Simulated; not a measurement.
The cell below is GaP (P6_3mc, No. 186). The cell is taken from coordinates from a relaxation with DFT PBEsol, scalar-relativistic, plane waves, PAW.

```
Ga P
1.0
     3.83278    0.00000    0.00000
    -1.91639    3.31928    0.00000
     0.00000    0.00000    6.31850
Ga P
2 2
Direct
  0.66667 0.33333 0.50006
  0.33333 0.66667 0.00006
  0.66667 0.33333 0.87394
  0.33333 0.66667 0.37394
```

Hard-sphere model; covalent radii (Cordero): Ga 1.22 Å, P 1.07 Å.

Question: Find the largest hole by geometry, and further ones that a grid search gives (radius above 0.15 Å; smaller ones may be missed, and maxima closer than 0.25 Å are merged).

Answer:
```
hole  site              x, y, z  radius (Å)           nearest atoms               shape
  V1    2a  0.000, 0.000, 0.212        1.37  3 Ga + 3 P (then 3 Ga)  trigonal prismatic
```

Nearest atoms are those whose sphere lies within 0.15 Å of the hole's sphere; in brackets, those within 0.5 Å. The largest sphere that fits anywhere has a diameter of 2.73 Å; the largest that can travel through the crystal, about 2.0 Å.

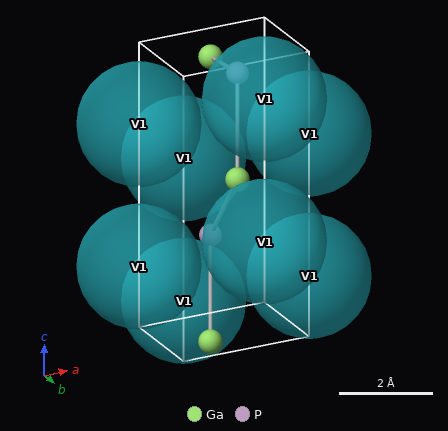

Translucent spheres (V1) fill the 1 hole listed first by a grid search for holes with a radius above 0.15 Å (the largest is sure; smaller ones may be missed, and maxima closer than 0.25 Å are merged) at their true size; atoms are drawn smaller than their model radii. View from a free direction.

The PBEsol elastic-constant run behind this (4 atoms in its input) needed 4 min on one thread of AMD EPYC 9R45 (Zen 5), with a peak memory of 0.73 GiB. Launch command: `dft run input.yaml --threads 1 --pin off --max-ram 4096MiB --backend cpu --events-out ev --progress --plain --runs-dir out`. The host was shared with other jobs. The program was a development build.
